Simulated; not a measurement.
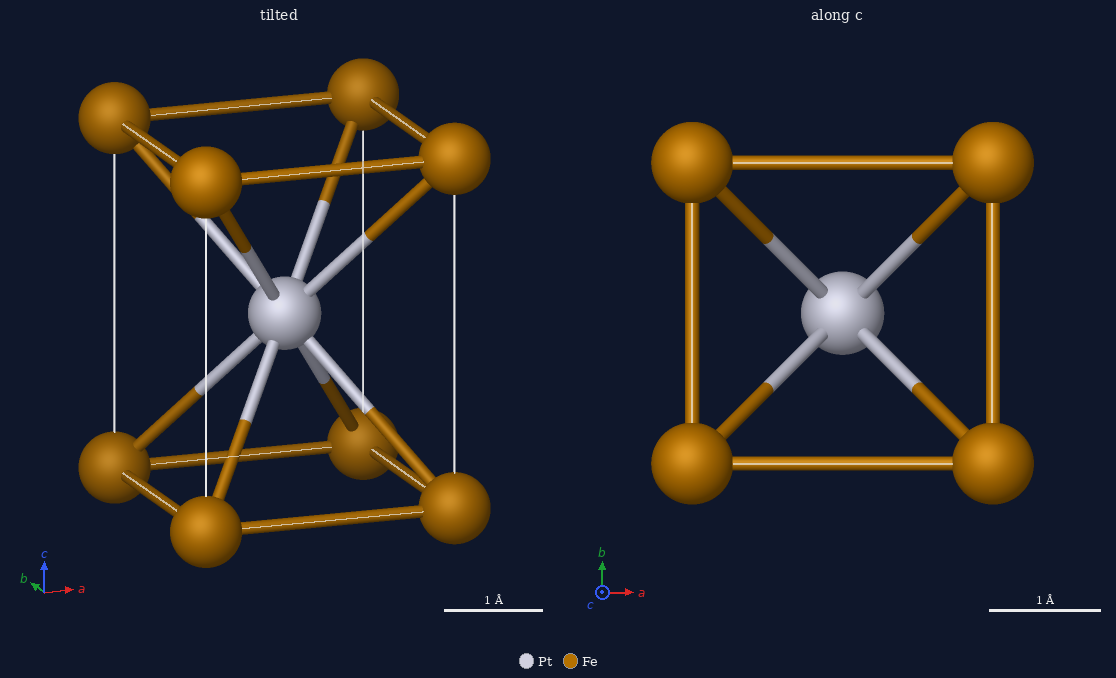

FePt, CuAu (L1₀) type, space group P4/mmm (No. 123), a = 2.724 Å, b = 2.724 Å, c = 3.720 Å, α = 90.00°, β = 90.00°, γ = 90.00°. A ball-and-stick rendering, viewed slightly off an axis and along the c axis. The edges of the conventional unit cell are marked. This one geometry was run with eight functionals. The cell is a structure as deposited in the Crystallography Open Database.

Alike in all runs: unnamed code; potentials built-in PAW; cutoff 420 eV; k mesh 6 × 6 × 4 on the run's cell of 2 atoms; occupations fermi-dirac, width 0.05 eV; collinear spin, ferromagnetic start; no spin-orbit coupling. All runs are metallic.

| level | pressure (GPa) | moment (μB/atom) |
| --- | --- | --- |
| PBE0 | 5.9 | 1.84 |
| HSE06 | 5.9 | 1.84 |
| LDA | -12.9 | 1.63 |
| PBEsol | -6.4 | 1.64 |
| BLYP | ? | ? |
| PBE | 2.9 | 1.64 |
| RPBE | 7.9 | 1.65 |
| revPBE | 6.5 | 1.65 |

Fill in the row of BLYP.

Answer. Pressure 13.8 GPa; moment 1.63 μB/atom. That is the highest pressure of all.

Order the levels by the equilibrium volume that these pressures point to, smallest first.

Answer. LDA (-12.9 GPa), PBEsol (-6.4 GPa), PBE (2.9 GPa), HSE06 and PBE0 (5.9 GPa), revPBE (6.5 GPa), RPBE (7.9 GPa), BLYP (13.8 GPa). A higher pressure at one volume points to a larger equilibrium volume, as long as the bulk moduli are alike; rows a few tenths of a GPa apart can't be told apart.

Notes on single rows: PBE0 and HSE06: the k mesh is coarse (spacing up to 0.42 Å⁻¹), so the values aren't converged, least of all with exact exchange.

Caveat: the k mesh is coarse (spacing up to 0.42 Å⁻¹), so the values aren't converged; rows whose functional differs from that of their potentials carry a shift in pressure and volume, which can reorder them; spin-orbit coupling is left out, which matters for Pt, if less for volumes and forces than for levels.

Cost: 8 timed runs behind this (inputs of 2 atoms) needed 4.3 to 97 s of wall time each (median 5.2 s), on 2 threads of Intel Xeon Platinum 8488C (Sapphire Rapids). Launch command: `dft run input.yaml --threads 2 --pin off --max-ram 5632MiB --backend cpu --events-out ev --progress --plain --runs-dir out`. The hosts were shared, so the times are rough. The program was a development build.
